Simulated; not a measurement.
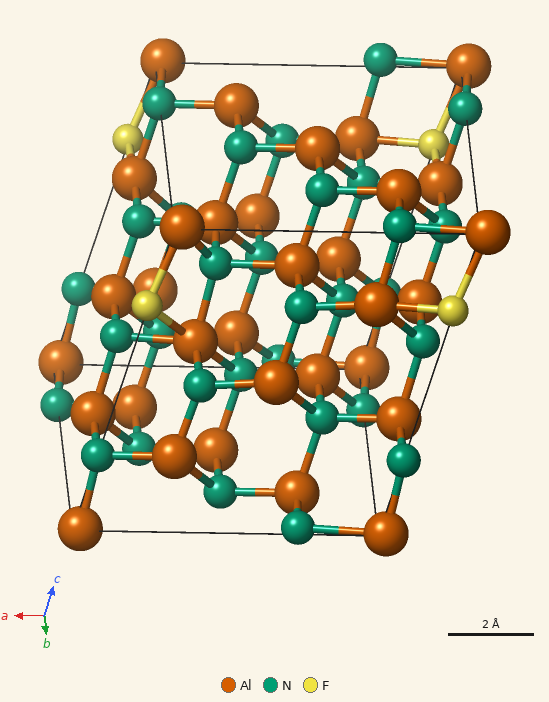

The input geometry (ball-and-stick view of the cell of the calculation, seen at an oblique angle). An atom can appear more than once, as a periodic image.

## Run report: Al$_{16}$N$_{16}$F, geometry relaxation (part 1 of 3)

System: Al$_{16}$N$_{16}$F (defect cell, 33 atoms in the cell).
Method: DFT PBE, scalar-relativistic, plane waves, PAW, spin-polarised.

The structure derives from a Materials Project entry. It belongs to a series of runs on one base structure; here: F interstitial, charge +0, atoms relaxed at the host's cell.

The program's output
```
Engine: dft, x86_64-unknown-linux-gnu
Pseudopotentials: kind: paw
Pseudopotential: Al, paw, valence charge 3, recommended cutoff 420 eV (normal), Al.paw
Pseudopotential: N, paw, valence charge 5, recommended cutoff 420 eV (normal), N.paw
Pseudopotential: F, paw, valence charge 7, recommended cutoff 420 eV (normal), F.paw
Functional definition: PBE
  parameter kappa = 0.804
  parameter beta = 0.06672455060314922
  exchange = pbe_x(kappa = kappa, mu = beta*pi^2/3)
  correlation = pbe_c(beta = beta)
Crystal: 33 atoms, lattice volume = 341.474 Å³
Basis set: ecut = 420 eV, 6699 PW (Γ), exchange–correlation on 108×108×108 points (8 copies of the dense FFT grid, shifted against one another)
Bands: 102, of which v1, the nominal top of the filled ones, is band 68 counted from 1 (67 counted from 0)
Symmetry: 1 space group operations
Space group: P1 (ITA 1), of the structure as read, at distance tolerance 7.0e-5 Å
Magnetic group: BNS 1.1 (UNI 1), of the structure as read, at distance tolerance 7.0e-5 Å
k-points: 4 of 8 (time reversal used)
Non-local potential: Al, projectors of the file, l = 0: 2, l = 1: 2, l = 2: 1
Non-local potential: N, projectors of the file, l = 0: 2, l = 1: 2, l = 2: 1
Non-local potential: F, projectors of the file, l = 0: 2, l = 1: 2, l = 2: 1
PAW form: soft (Blöchl's): semilocal exchange-correlation on the pseudo side does not see the compensation charge
PAW one-centre angular grid: Al, 110 points (default); XC on 64 Gauss nodes
PAW one-centre angular grid: N, 110 points (default); XC on 64 Gauss nodes
PAW one-centre angular grid: F, 110 points (default); XC on 64 Gauss nodes
Initial density: superposition of atomic densities (chi_scale 0.1, normalization cell, long waves kept (reshape's long-wave potential 0.49 eV rms))
Starting moments: Σ|m| = 1.001 μB on 11 of 33 sites
Initial wavefunctions: pseudopotential atomic-orbital guess
Functional: x = pbe(κ = 0.804, μ = 0.2195149727645171), c = pbe(β = 0.06672455060314922)
SCF iter   1: F=—  HF=-15624.594933 eV  |F-HF|=—  |Δ(HF+E_count)|=         —  Δρ=8.92e-2 (↑8.86e-2 ↓8.92e-2)  dr2=1.39e2  dr2_m=3.58e-2  M=0.000 μB ∫|m|=0.160 μB  β_m=0.30  ethr=3.10e-3  ⟨swp⟩=6.2  Hψ=3458  notcnv=0  defer=121
preconditioner: auto → Resta (q_TF=auto, 2.337 Å⁻¹)  ε∞=3.7  [insulator: Δε(μ)=0.146 eV  Ē_g=14.185 eV  σ=0.010 eV  W_gap=1.00  n_scr=78 (ndim 8)  ℏωp=23.3 eV  f_vac=0.000  D(μ)=0.00/eV (n_scr^D=0)  ε∞_Penn≈3.7]
spin=Collinear: Resta preconditioning applied to the charge; magnetization (m = ρ↑ − ρ↓) channel mixes plain (no charge-response kernel on spin).
SCF iter   2: F=—  HF=-15595.547016 eV  |F-HF|=—  |Δ(HF+E_count)|=    2.90e1  Δρ=3.61e-2 (↑3.61e-2 ↓3.45e-2)  dr2=2.15e1  dr2_m=1.83e-1  M=1.000 μB ∫|m|=1.028 μB  β_m=0.30  ethr=3.10e-3  ⟨swp⟩=4.0  Hψ=2004  notcnv=0  defer=232
SCF iter   3: F=—  HF=-15590.496420 eV  |F-HF|=—  |Δ(HF+E_count)|=    5.05e0  Δρ=2.02e-2 (↑2.01e-2 ↓2.02e-2)  dr2=4.38e0  dr2_m=9.66e-2  M=1.000 μB ∫|m|=1.020 μB  β_m=0.30  ethr=3.10e-3  ⟨swp⟩=2.4  Hψ=1490  notcnv=0  defer=230
SCF iter   4: F=—  HF=-15589.863711 eV  |F-HF|=—  |Δ(HF+E_count)|=   6.33e-1  Δρ=1.86e-2 (↑1.24e-2 ↓1.86e-2)  dr2=2.23e0  dr2_m=1.16e-1  M=0.968 μB ∫|m|=1.011 μB  β_m=0.30  ethr=3.10e-3  ⟨swp⟩=2.8  Hψ=1382  notcnv=0  defer=232
SCF iter   5: F=—  HF=-15589.659929 eV  |F-HF|=—  |Δ(HF+E_count)|=   2.04e-1  Δρ=1.03e-2 (↑7.74e-3 ↓1.03e-2)  dr2=6.24e-1  dr2_m=4.84e-2  M=1.000 μB ∫|m|=1.031 μB  β_m=0.30  ethr=1.65e-3  ⟨swp⟩=2.0  Hψ=699  notcnv=0  defer=232
SCF iter   6: F=—  HF=-15589.641003 eV  |F-HF|=—  |Δ(HF+E_count)|=   1.89e-2  Δρ=4.41e-3 (↑2.09e-3 ↓4.41e-3)  dr2=9.84e-2  dr2_m=1.55e-2  M=1.000 μB ∫|m|=1.033 μB  β_m=0.30  ethr=4.62e-4  ⟨swp⟩=2.9  Hψ=1191  notcnv=0  defer=232
SCF iter   7: F=—  HF=-15589.652775 eV  |F-HF|=—  |Δ(HF+E_count)|=   1.18e-2  Δρ=5.44e-3 (↑1.33e-3 ↓5.44e-3)  dr2=1.74e-1  dr2_m=2.16e-2  M=1.000 μB ∫|m|=1.041 μB  β_m=0.30  ethr=7.29e-5  ⟨swp⟩=2.2  Hψ=1181  notcnv=0  defer=235
SCF iter   8: F=—  HF=-15589.645039 eV  |F-HF|=—  |Δ(HF+E_count)|=   7.74e-3  Δρ=1.03e-3 (↑1.02e-3 ↓1.03e-3)  dr2=6.91e-3  dr2_m=1.68e-3  M=1.000 μB ∫|m|=1.044 μB  β_m=0.30  ethr=7.29e-5  ⟨swp⟩=2.1  Hψ=618  notcnv=0  defer=235
SCF iter   9: F=—  HF=-15589.647639 eV  |F-HF|=—  |Δ(HF+E_count)|=   2.60e-3  Δρ=2.52e-3 (↑6.10e-4 ↓2.52e-3)  dr2=2.47e-2  dr2_m=6.41e-3  M=1.000 μB ∫|m|=1.050 μB  β_m=0.30  ethr=5.12e-6  ⟨swp⟩=2.6  Hψ=1098  notcnv=0  defer=235
SCF iter  10: F=—  HF=-15589.647608 eV  |F-HF|=—  |Δ(HF+E_count)|=   3.07e-5  Δρ=1.07e-3 (↑4.31e-4 ↓1.07e-3)  dr2=3.86e-3  dr2_m=1.42e-3  M=1.000 μB ∫|m|=1.053 μB  β_m=0.30  ethr=5.12e-6  ⟨swp⟩=1.8  Hψ=862  notcnv=0  defer=235
SCF iter  11: F=—  HF=-15589.647830 eV  |F-HF|=—  |Δ(HF+E_count)|=   2.22e-4  Δρ=3.78e-4 (↑3.29e-4 ↓3.78e-4)  dr2=2.09e-4  dr2_m=3.50e-4  M=1.000 μB ∫|m|=1.056 μB  β_m=0.30  ethr=2.86e-6  ⟨swp⟩=1.4  Hψ=620  notcnv=0  defer=235
Mixer restart at iter 11: flushing history
spin-set hold released at iteration 11 (site moments contracting): the magnetisation degrees of freedom join the quasi-Newton model from the next iteration; the mixer history was flushed
SCF iter  12: F=—  HF=-15589.647987 eV  |F-HF|=—  |Δ(HF+E_count)|=   1.56e-4  Δρ=5.17e-4 (↑2.50e-4 ↓5.17e-4)  dr2=8.56e-4  dr2_m=3.79e-4  M=1.000 μB ∫|m|=1.059 μB  β_m=0.30  ethr=1.55e-7  ⟨swp⟩=2.1  Hψ=1043  notcnv=0  defer=235
SCF iter  13: F=—  HF=-15589.648075 eV  |F-HF|=—  |Δ(HF+E_count)|=   8.81e-5  Δρ=4.64e-4 (↑2.18e-4 ↓4.64e-4)  dr2=1.10e-3  dr2_m=2.27e-4  M=1.000 μB ∫|m|=1.060 μB  β_m=0.05  ethr=1.55e-7  ⟨swp⟩=2.0  Hψ=1019  notcnv=0  defer=235
SCF iter  14: F=—  HF=-15589.648068 eV  |F-HF|=—  |Δ(HF+E_count)|=   6.67e-6  Δρ=1.86e-4 (↑1.73e-4 ↓1.86e-4)  dr2=1.83e-5  dr2_m=9.59e-5  M=1.000 μB ∫|m|=1.062 μB  β_m=0.15  ethr=1.55e-7  ⟨swp⟩=1.8  Hψ=606  notcnv=0  defer=235
SCF iter  15: F=—  HF=-15589.648140 eV  |F-HF|=—  |Δ(HF+E_count)|=   7.21e-5  Δρ=8.70e-5 (↑8.45e-5 ↓8.70e-5)  dr2=5.62e-6  dr2_m=2.17e-5  M=1.000 μB ∫|m|=1.065 μB  β_m=0.52  ethr=1.16e-8  ⟨swp⟩=23.0  Hψ=8291  notcnv=0
SCF iter  16: F=—  HF=-15589.648162 eV  |F-HF|=—  |Δ(HF+E_count)|=   2.15e-5  Δρ=2.20e-5 (↑9.82e-6 ↓2.20e-5)  dr2=2.96e-6  dr2_m=3.74e-7  M=1.000 μB ∫|m|=1.069 μB  β_m=0.61  ethr=4.17e-9  ⟨swp⟩=11.2  Hψ=5630  notcnv=0
SCF iter  17: F=-15589.648162 eV  HF=-15589.648162 eV  |F-HF|=9.51e-8  |Δ(HF+E_count)|=   2.89e-8  Δρ=6.69e-6 (↑2.42e-6 ↓6.69e-6)  dr2=1.53e-7  dr2_m=4.68e-8  M=1.000 μB ∫|m|=1.069 μB  ethr=2.19e-9  ⟨swp⟩=7.0  Hψ=3879  notcnv=0
SCF 1 converged in 17 iterations: F = -15589.648162 eV  dr2 = 1.53e-7
  greatest PAW one-centre occupation: 0.942 electrons in one spin orbital (limit 2), on the F atom at site 32 (counted from 0), in its partial waves of l = 0
relax step   1: F+E_penalty+E_count = -15589.64816167 eV  Δ(F+E_penalty+E_count) = +0.000e0 eV  max|allowed force component| = 5.058e0 eV/Å  Δτ_max = 0.0000 Å  (17 SCF iters, dr2 threshold 1.56e-5 eV, accepted)
Initial density: handed on by an earlier stage of this run
Starting moments: Σ|m| = 1.001 μB on 11 of 33 sites; this step starts from the density that it was given
Initial wavefunctions: those handed on with the density
iter 1 solved again at ethr=4.80e-4 eV; its pass at ethr=3.10e-3 eV (dr2=6.47e-1 eV) is discarded
SCF iter   1: F=—  HF=-15591.147051 eV  |F-HF|=—  |Δ(HF+E_count)|=         —  Δρ=8.33e-3 (↑4.67e-3 ↓8.33e-3)  dr2=6.89e-1  dr2_m=4.59e-2  M=0.836 μB ∫|m|=0.918 μB  β_m=0.30  ethr=4.80e-4  ⟨swp⟩=1.0  Hψ=2921  notcnv=0  defer=217
preconditioner: auto → Kerker (q_TF=auto, 2.337 Å⁻¹)  [metal: Δε(μ)=0.006 eV  Ē_g=13.286 eV  σ=0.010 eV  W_gap=0.31  n_scr=78 (ndim 8)  ℏωp=23.2 eV  f_vac=0.000  D(μ)=50.82/eV (n_scr^D=790)]
spin=Collinear: Kerker preconditioning applied to the charge; magnetization (m = ρ↑ − ρ↓) channel mixes plain (no charge-response kernel on spin).
SCF iter   2: F=—  HF=-15591.087792 eV  |F-HF|=—  |Δ(HF+E_count)|=   5.93e-2  Δρ=3.53e-3 (↑3.45e-3 ↓3.53e-3)  dr2=1.91e-1  dr2_m=6.69e-3  M=1.000 μB ∫|m|=1.060 μB  β_m=0.37  ethr=4.80e-4  ⟨swp⟩=1.8  Hψ=595  notcnv=0  defer=217
SCF iter   3: F=—  HF=-15591.060948 eV  |F-HF|=—  |Δ(HF+E_count)|=   2.68e-2  Δρ=3.13e-3 (↑2.19e-3 ↓3.13e-3)  dr2=1.30e-1  dr2_m=7.59e-3  M=1.000 μB ∫|m|=1.060 μB  β_m=0.50  ethr=1.42e-4  ⟨swp⟩=1.4  Hψ=592  notcnv=0  defer=228
SCF iter   4: F=—  HF=-15591.036543 eV  |F-HF|=—  |Δ(HF+E_count)|=   2.44e-2  Δρ=1.80e-3 (↑6.02e-4 ↓1.80e-3)  dr2=1.63e-2  dr2_m=2.51e-3  M=1.000 μB ∫|m|=1.066 μB  β_m=0.50  ethr=9.60e-5  ⟨swp⟩=2.0  Hψ=971  notcnv=0  defer=228
SCF iter   5: F=—  HF=-15591.035594 eV  |F-HF|=—  |Δ(HF+E_count)|=   9.49e-4  Δρ=1.13e-3 (↑4.39e-4 ↓1.13e-3)  dr2=1.04e-2  dr2_m=8.43e-4  M=1.000 μB ∫|m|=1.066 μB  β_m=0.46  ethr=1.21e-5  ⟨swp⟩=2.0  Hψ=875  notcnv=0  defer=228
SCF iter   6: F=—  HF=-15591.035109 eV  |F-HF|=—  |Δ(HF+E_count)|=   4.85e-4  Δρ=1.11e-3 (↑3.04e-4 ↓1.11e-3)  dr2=4.55e-3  dr2_m=1.13e-3  M=1.000 μB ∫|m|=1.066 μB  β_m=0.68  ethr=7.73e-6  ⟨swp⟩=1.4  Hψ=592  notcnv=0  defer=228
SCF iter   7: F=—  HF=-15591.035399 eV  |F-HF|=—  |Δ(HF+E_count)|=   2.90e-4  Δρ=1.10e-3 (↑2.02e-4 ↓1.10e-3)  dr2=6.01e-3  dr2_m=9.08e-4  M=1.000 μB ∫|m|=1.066 μB  β_m=0.68  ethr=3.37e-6  ⟨swp⟩=1.5  Hψ=807  notcnv=0  defer=228
SCF iter   8: F=—  HF=-15591.035157 eV  |F-HF|=—  |Δ(HF+E_count)|=   2.41e-4  Δρ=6.33e-4 (↑1.04e-4 ↓6.33e-4)  dr2=2.20e-3  dr2_m=2.73e-4  M=1.000 μB ∫|m|=1.065 μB  β_m=0.62  ethr=3.37e-6  ⟨swp⟩=1.0  Hψ=588  notcnv=0  defer=228
SCF iter   9: F=—  HF=-15591.035026 eV  |F-HF|=—  |Δ(HF+E_count)|=   1.31e-4  Δρ=1.61e-4 (↑5.05e-5 ↓1.61e-4)  dr2=1.68e-4  dr2_m=1.84e-5  M=1.000 μB ∫|m|=1.065 μB  β_m=0.81  ethr=1.63e-6  ⟨swp⟩=1.2  Hψ=628  notcnv=0  defer=228
SCF iter  10: F=—  HF=-15591.035018 eV  |F-HF|=—  |Δ(HF+E_count)|=   8.16e-6  Δρ=1.20e-4 (↑2.40e-5 ↓1.20e-4)  dr2=9.22e-5  dr2_m=1.06e-5  M=1.000 μB ∫|m|=1.065 μB  β_m=0.78  ethr=7.41e-8  ⟨swp⟩=19.6  Hψ=6981  notcnv=0
iter 11 did not close the SCF: its close was put off for a magnetic moment that had not settled (scf_convergence_deferred on its scf_iter line)
SCF iter  11: F=-15591.035007 eV  HF=-15591.035014 eV  |F-HF|=7.18e-6  |Δ(HF+E_count)|=   4.25e-6  Δρ=3.13e-5 (↑1.43e-5 ↓3.13e-5)  dr2=9.14e-6  dr2_m=6.58e-7  M=1.000 μB ∫|m|=1.065 μB  β_m=0.75  ethr=6.83e-8  ⟨swp⟩=10.5  Hψ=5365  notcnv=0
iter 12 did not close the SCF: its close was put off for a magnetic moment that had not settled (scf_convergence_deferred on its scf_iter line)
SCF iter  12: F=-15591.035011 eV  HF=-15591.035013 eV  |F-HF|=2.49e-6  |Δ(HF+E_count)|=   7.19e-7  Δρ=2.59e-5 (↑5.27e-6 ↓2.59e-5)  dr2=3.51e-6  dr2_m=5.24e-7  M=1.000 μB ∫|m|=1.066 μB  β_m=0.88  ethr=6.77e-9  ⟨swp⟩=7.1  Hψ=4630  notcnv=0
SCF iter  13: F=-15591.035012 eV  HF=-15591.035013 eV  |F-HF|=1.04e-6  |Δ(HF+E_count)|=   1.68e-7  Δρ=1.29e-5 (↑3.54e-6 ↓1.29e-5)  dr2=1.24e-6  dr2_m=1.00e-7  M=1.000 μB ∫|m|=1.066 μB  ethr=2.60e-9  ⟨swp⟩=5.9  Hψ=4185  notcnv=0
SCF 2 converged in 13 iterations: F = -15591.035012 eV  dr2 = 1.24e-6
  greatest PAW one-centre occupation: 0.940 electrons in one spin orbital (limit 2), on the F atom at site 32 (counted from 0), in its partial waves of l = 0
relax step   2: F+E_penalty+E_count = -15591.03501198 eV  Δ(F+E_penalty+E_count) = -1.387e0 eV  max|allowed force component| = 3.083e0 eV/Å  Δτ_max = 0.1322 Å  (13 SCF iters, dr2 threshold 1.00e-4 eV, accepted)
[... from here on the SCF iterations and repeated set-up lines of each step are left out, up to the last step ...]
SCF 3 converged in 13 iterations: F = -15591.673348 eV  dr2 = 1.85e-6
relax step   3: F+E_penalty+E_count = -15591.67334826 eV  Δ(F+E_penalty+E_count) = -6.383e-1 eV  max|allowed force component| = 1.882e-1 eV/Å  Δτ_max = 0.1595 Å  (13 SCF iters, dr2 threshold 1.00e-4 eV, accepted)
SCF 4 converged in 36 iterations: F = -15591.684528 eV  dr2 = 2.23e-8
relax step   4: F+E_penalty+E_count = -15591.68452780 eV  Δ(F+E_penalty+E_count) = -1.118e-2 eV  max|allowed force component| = 5.072e-2 eV/Å  Δτ_max = 0.0165 Å  (36 SCF iters, dr2 threshold 2.21e-6 eV, accepted)
SCF iter   1: F=—  HF=-15591.685523 eV  |F-HF|=—  |Δ(HF+E_count)|=         —  Δρ=5.56e-4 (↑5.56e-4 ↓2.50e-4)  dr2=2.24e-3  dr2_m=1.63e-4  M=0.500 μB ∫|m|=0.533 μB  β_m=0.30  ethr=9.73e-6  ⟨swp⟩=2.1  Hψ=1503  notcnv=0  defer=233
preconditioner: auto → Resta (q_TF=auto, 2.337 Å⁻¹)  ε∞=4.0  [insulator: Δε(μ)=0.053 eV  Ē_g=13.315 eV  σ=0.010 eV  W_gap=0.61  n_scr=78 (ndim 8)  ℏωp=23.2 eV  f_vac=0.000  D(μ)=38.21/eV (n_scr^D=530)  ε∞_Penn≈4.0]
spin=Collinear: Resta preconditioning applied to the charge; magnetization (m = ρ↑ − ρ↓) channel mixes plain (no charge-response kernel on spin).
SCF iter   2: F=—  HF=-15591.685308 eV  |F-HF|=—  |Δ(HF+E_count)|=   2.14e-4  Δρ=1.72e-4 (↑1.72e-4 ↓1.35e-4)  dr2=3.60e-4  dr2_m=8.08e-6  M=0.500 μB ∫|m|=0.533 μB  β_m=0.28  ethr=1.66e-6  ⟨swp⟩=1.1  Hψ=945  notcnv=0  defer=233
preconditioner: auto → Kerker (q_TF=auto, 2.337 Å⁻¹)  [metal: Δε(μ)=0.004 eV  Ē_g=13.294 eV  σ=0.010 eV  W_gap=0.20  n_scr=78 (ndim 8)  ℏωp=23.2 eV  f_vac=0.000  D(μ)=35.28/eV (n_scr^D=458)]
spin=Collinear: Kerker preconditioning applied to the charge; magnetization (m = ρ↑ − ρ↓) channel mixes plain (no charge-response kernel on spin).
SCF iter   3: F=—  HF=-15591.685275 eV  |F-HF|=—  |Δ(HF+E_count)|=   3.30e-5  Δρ=8.42e-5 (↑8.42e-5 ↓8.10e-5)  dr2=7.32e-5  dr2_m=4.42e-6  M=0.500 μB ∫|m|=0.533 μB  β_m=0.47  ethr=2.67e-7  ⟨swp⟩=1.0  Hψ=583  notcnv=0  defer=233
preconditioner: auto → Resta (q_TF=auto, 2.337 Å⁻¹)  ε∞=4.0  [insulator: Δε(μ)=0.054 eV  Ē_g=13.315 eV  σ=0.010 eV  W_gap=0.52  n_scr=78 (ndim 8)  ℏωp=23.2 eV  f_vac=0.000  D(μ)=36.57/eV (n_scr^D=530)  ε∞_Penn≈4.0]
spin=Collinear: Resta preconditioning applied to the charge; magnetization (m = ρ↑ − ρ↓) channel mixes plain (no charge-response kernel on spin).
SCF iter   4: F=—  HF=-15591.685173 eV  |F-HF|=—  |Δ(HF+E_count)|=   1.02e-4  Δρ=7.02e-5 (↑7.02e-5 ↓3.14e-5)  dr2=2.61e-5  dr2_m=3.86e-6  M=0.500 μB ∫|m|=0.533 μB  β_m=0.50  ethr=5.42e-8  ⟨swp⟩=2.8  Hψ=1022  notcnv=0  defer=233
SCF iter   5: F=—  HF=-15591.685174 eV  |F-HF|=—  |Δ(HF+E_count)|=   4.52e-7  Δρ=5.83e-5 (↑5.83e-5 ↓2.36e-5)  dr2=2.10e-5  dr2_m=2.17e-6  M=0.500 μB ∫|m|=0.533 μB  β_m=0.41  ethr=1.93e-8  ⟨swp⟩=2.0  Hψ=940  notcnv=0  defer=233
SCF iter   6: F=—  HF=-15591.685173 eV  |F-HF|=—  |Δ(HF+E_count)|=   1.27e-6  Δρ=2.25e-5 (↑2.25e-5 ↓8.51e-6)  dr2=8.95e-7  dr2_m=5.96e-7  M=0.500 μB ∫|m|=0.533 μB  β_m=0.65  ethr=1.56e-8  ⟨swp⟩=2.1  Hψ=775  notcnv=0  defer=233
SCF iter   7: F=—  HF=-15591.685173 eV  |F-HF|=—  |Δ(HF+E_count)|=   4.63e-7  Δρ=1.66e-5 (↑1.66e-5 ↓6.80e-6)  dr2=1.13e-6  dr2_m=2.68e-7  M=0.500 μB ∫|m|=0.533 μB  β_m=0.64  ethr=6.63e-10  ⟨swp⟩=2.2  Hψ=1082  notcnv=0  defer=233
SCF iter   8: F=—  HF=-15591.685173 eV  |F-HF|=—  |Δ(HF+E_count)|=   2.67e-8  Δρ=8.49e-6 (↑8.49e-6 ↓2.03e-6)  dr2=2.57e-7  dr2_m=7.09e-8  M=0.500 μB ∫|m|=0.533 μB  β_m=0.79  ethr=6.63e-10  ⟨swp⟩=2.0  Hψ=984  notcnv=0  defer=233
iter 9 did not close the SCF: its close was put off for a magnetic moment that had not settled (scf_convergence_deferred on its scf_iter line)
SCF iter   9: F=-15591.685173 eV  HF=-15591.685173 eV  |F-HF|=4.38e-8  |Δ(HF+E_count)|=   2.14e-8  Δρ=2.95e-6 (↑2.95e-6 ↓1.90e-6)  dr2=5.73e-8  dr2_m=6.58e-9  M=0.500 μB ∫|m|=0.533 μB  β_m=0.70  ethr=7.41e-11  ⟨swp⟩=15.4  Hψ=5128  notcnv=0
iter 10 did not close the SCF: its close was put off for a magnetic moment that had not settled (scf_convergence_deferred on its scf_iter line)
SCF iter  10: F=-15591.685173 eV  HF=-15591.685173 eV  |F-HF|=2.40e-10  |Δ(HF+E_count)|=   5.90e-9  Δρ=4.54e-7 (↑3.83e-7 ↓4.54e-7)  dr2=1.30e-9  dr2_m=2.07e-10  M=0.500 μB ∫|m|=0.533 μB  β_m=0.80  ethr=4.25e-11  ⟨swp⟩=4.4  Hψ=3516  notcnv=0
iter 11 did not close the SCF: its close was put off for a magnetic moment that had not settled (scf_convergence_deferred on its scf_iter line)
SCF iter  11: F=-15591.685173 eV  HF=-15591.685173 eV  |F-HF|=6.55e-10  |Δ(HF+E_count)|=  4.80e-10  Δρ=4.39e-7 (↑4.39e-7 ↓2.01e-7)  dr2=9.76e-10  dr2_m=1.57e-10  M=0.500 μB ∫|m|=0.533 μB  β_m=0.81  ethr=1.00e-12  ⟨swp⟩=3.2  Hψ=3048  notcnv=0
SCF iter  12: F=-15591.685173 eV  HF=-15591.685173 eV  |F-HF|=5.44e-10  |Δ(HF+E_count)|=  6.00e-11  Δρ=3.60e-7 (↑3.60e-7 ↓1.46e-7)  dr2=7.18e-10  dr2_m=9.55e-11  M=0.500 μB ∫|m|=0.533 μB  ethr=1.00e-12  ⟨swp⟩=3.8  Hψ=2969  notcnv=0
SCF 5 converged in 12 iterations: F = -15591.685173 eV  dr2 = 7.18e-10
relax step   5: F+E_penalty+E_count = -15591.68517315 eV  Δ(F+E_penalty+E_count) = -6.454e-4 eV  max|allowed force component| = 1.118e-2 eV/Å  Δτ_max = 0.0028 Å  (12 SCF iters, accepted)
```

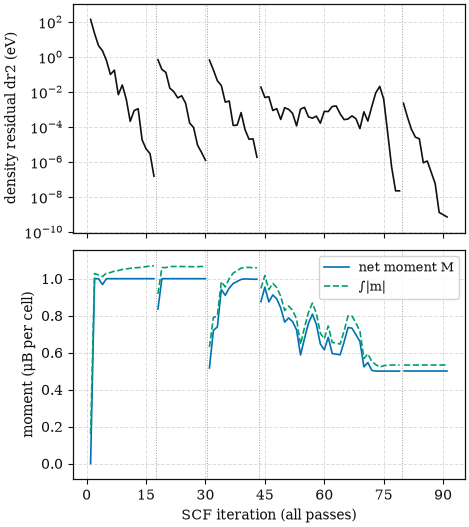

Convergence of the self-consistent field: density residual dr2 and magnetic moment against the SCF iteration. The dotted lines part the SCF passes of the relaxation: geometry steps, rejected trials and re-solves on a re-selected basis. The 5 passes take 12 to 36 iterations each, 91 in all. The net moment goes from 0.0 to 0.5 μB per cell.

The PBE relaxation behind this (33 atoms in its input) needed 94 s of wall time on 4 threads of virtual AMD Turin (Zen 5), with a peak memory of 1.4 GiB. Command: `dft run input.yaml --threads 4 --pin off --max-ram 10240MiB --backend cpu --events-out ev --progress --plain --runs-dir out`. The machine was shared, so the time is rough. The program was a development build.
